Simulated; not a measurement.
# Calculations on MnPt₃

## 1. Relaxation

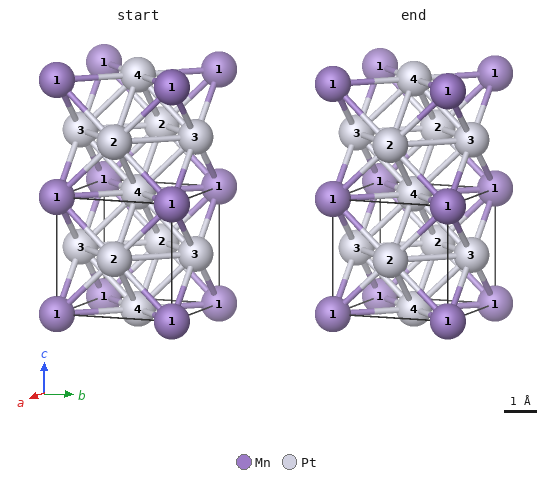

The structure of solid MnPt3 (set up in P4/mmm) before (left) and after (right) a relaxation, at one scale.

Style: ball-and-stick. Shown: the cell of the calculation, repeated 1 × 1 × 2 with one cell outlined, slightly off an axis.

Case: biaxial strain in the a-b plane of +3.0 %; c and atoms relaxed.

These are results of DFT PBEsol, scalar-relativistic, plane waves, PAW, not measurements. Set-up: plane-wave cutoff 420 eV; k-point mesh 14 × 14 × 14; occupations gaussian; smearing width 0.1 eV; collinear spin; cell relaxed at fixed a, b, gamma; force threshold 0.008 eV/Å; at most 40 steps.

Describe what moved and what it gained.

Answer. Over 3 accepted moves (4 points after the start) the energy falls by 4.2 meV per atom. All forces vanish by symmetry, so only the cell relaxes. The pressure goes from −8.91 to −5.14 GPa. The SCF was repeated once at an unchanged geometry on a basis and grid sized afresh for the cell, which shifted the energy by 0.1 meV per atom at most. The atoms keep their places relative to the cell (all moves are under 0.005 Å). The drawn cell changes as follows: a = b unchanged at 3.989 Å, c 3.803 → 3.739 Å (−1.7 %); the volume changes by −1.7 %. Some distances before and after: Mn1–Pt2 2.756 → 2.734 Å, Pt2–Pt4 2.756 → 2.734 Å. The space group stays P4/mmm (No. 123).

## 2. Relaxation

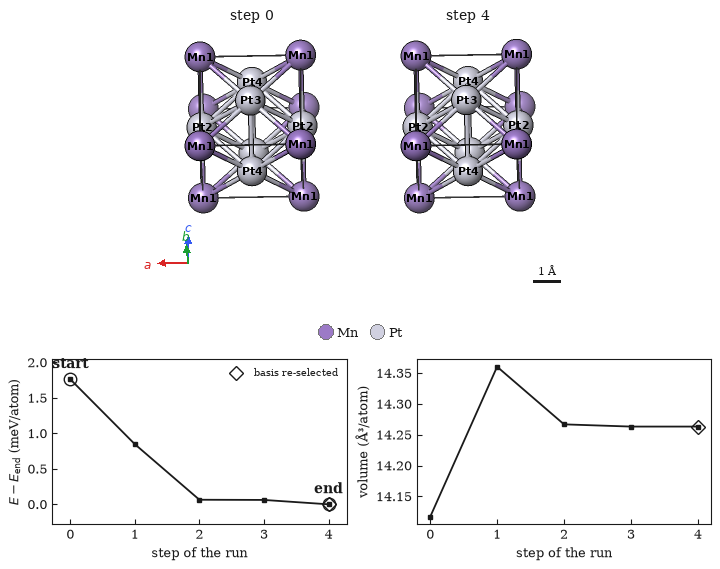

First and last geometry of a relaxation of a crystal of MnPt3 (set up in P4/mmm), with the history of the run. Style: ball-and-stick. Shown: the cell of the calculation, from a free direction.

Case: biaxial strain in the a-b plane of -2.0 %; c and atoms relaxed.

Method: DFT PBEsol, scalar-relativistic, plane waves, PAW. (plane-wave cutoff 420 eV; k-point mesh 14 × 14 × 14; occupations gaussian; smearing width 0.1 eV; collinear spin; cell relaxed at fixed a, b, gamma; force threshold 0.008 eV/Å; at most 40 steps)

### Did the run converge, and what did it change?

It converged. The atoms keep their places relative to the cell (all moves are under 0.005 Å). The drawn cell changes as follows: a = b unchanged at 3.796 Å, c 3.920 → 3.960 Å (+1.0 %); the volume changes by +1.0 %. Near-neighbour distances that change, for instance: Mn1–Pt2 2.728 → 2.743 Å, Pt2–Pt4 2.728 → 2.743 Å. The space group stays P4/mmm (No. 123). Over 3 accepted moves (4 points after the start) the energy falls by 1.8 meV per atom. All forces vanish by symmetry, so only the cell relaxes. Pressure: 7.78 GPa at the start and 4.99 GPa at the end. At 1 point the geometry stayed and the basis and grid were re-selected for the new cell (energy shift of 0.1 meV per atom at most each time).

## 3. A change

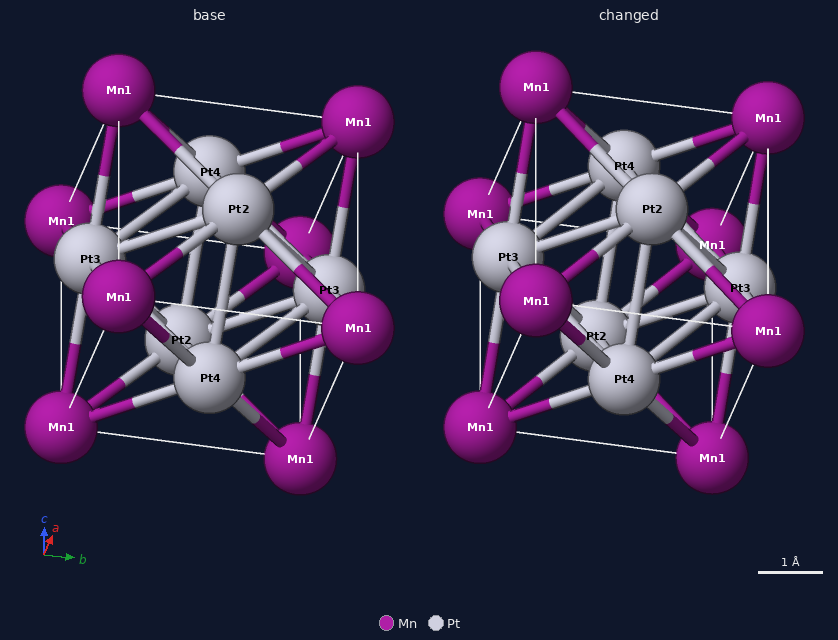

Left: a crystal of MnPt$_{3}$ (set up in Pm-3m). Right: the same structure after one change, at the same scale. Style: ball-and-stick. Shown: the cell of the calculation, from a free direction.

Level of theory: DFT PBEsol, scalar-relativistic, plane waves, PAW. Settings: plane-wave cutoff 420 eV; k-point mesh 14 × 14 × 14; occupations gaussian; smearing width 0.1 eV; collinear spin.

> What was changed?

Biaxial strain in the a–b plane, −3.0 %, is applied. The c axis and the atoms are relaxed.

> How do the computed properties respond?

The energy rises by 30.7 meV per atom. Pressure: 0.0 GPa before, 7.9 GPa after. The principal stresses (compression positive) are 0.0 GPa along c and 11.9 GPa across it. The absolute magnetisation per cell goes from 4.40 to 4.33 μB (net moment 4.21 and 4.16 μB). The drawn cell changes as follows: a = b 3.873 → 3.757 Å (−3.0 %), c 3.873 → 4.005 Å (+3.4 %); the volume changes by −2.7 %. The atoms keep their places relative to the cell (all moves are under 0.005 Å). Among the bonded contacts that change: Pt–Pt 2.739 → 2.657 to 2.746 Å, Mn–Pt 2.739 → 2.657 to 2.746 Å. The space group (tolerance 0.01 Å) goes from Pm-3m (No. 221) to P4/mmm (No. 123).

## 4. Series

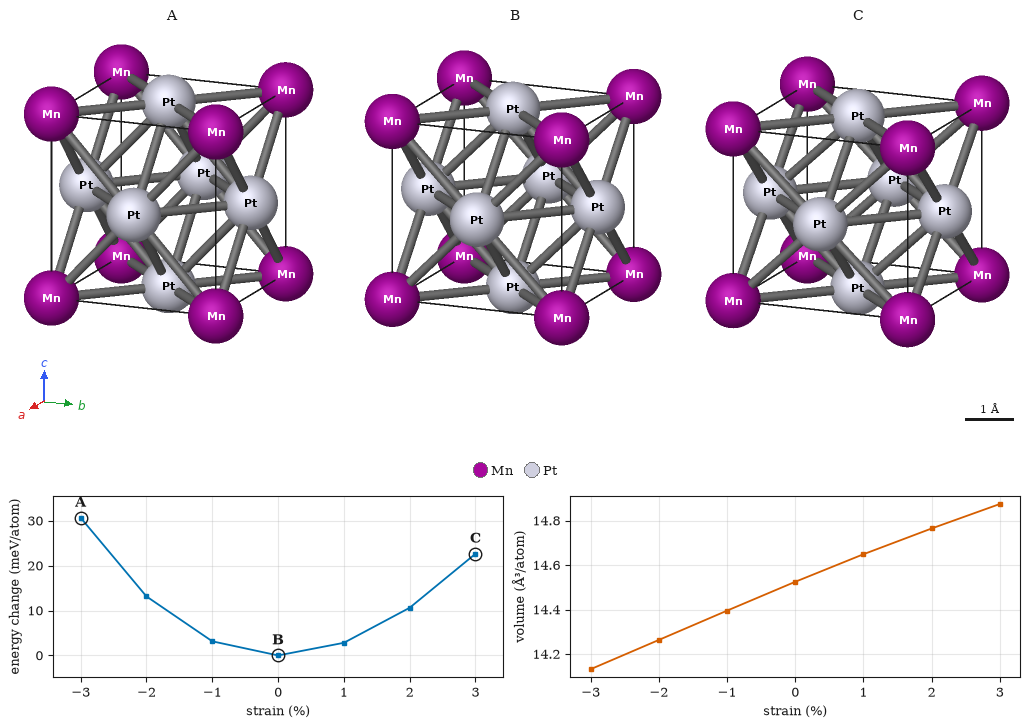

Members of a series of calculations on crystalline MnPt$_{3}$ (set up in Pm-3m), marked on the first curve. The picture is a ball-and-stick view of the cell of the calculation, seen slightly off an axis.

The calculation used an electronic-structure code, DFT PBEsol, scalar-relativistic, plane waves, PAW. Set-up: plane-wave cutoff 420 eV; k-point mesh 14 × 14 × 14; occupations gaussian; smearing width 0.1 eV; collinear spin.

> Which kind of strain is it, and how does the structure respond?

Biaxial strain in the a–b plane, c and atoms relaxed. A (strain −3.0 %): energy change 30.7 meV/atom, volume 14.13 Å³ per atom. B (strain 0.0 %): energy change 0.0 meV/atom, volume 14.52 Å³ per atom. C (strain 3.0 %): energy change 22.6 meV/atom, volume 14.87 Å³ per atom. The rest compares A with C. The volume changes by +5.3 %, with a = b 3.757 → 3.989 Å (+6.2 %), c 4.005 → 3.739 Å (−6.6 %). Among the bonded contacts that change: Mn–Pt 2.657 → 2.821 Å, Pt–Pt 2.657 → 2.821 Å, Pt–Pt 2.746 → 2.734 Å.

Wall times with 4 atoms in the input, where recorded: PBEsol single point, 17 s; PBEsol cell relaxation (6 runs), 2.5 to 3 min each. They ran on one thread of AMD EPYC 9R45 (Zen 5). Launch command: `dft run input.yaml --threads 1 --pin off --max-ram 2560MiB --backend cpu --events-out ev --progress --plain --runs-dir out`. Each time covers all that its run computed. The hosts were shared, and the program was a development build.
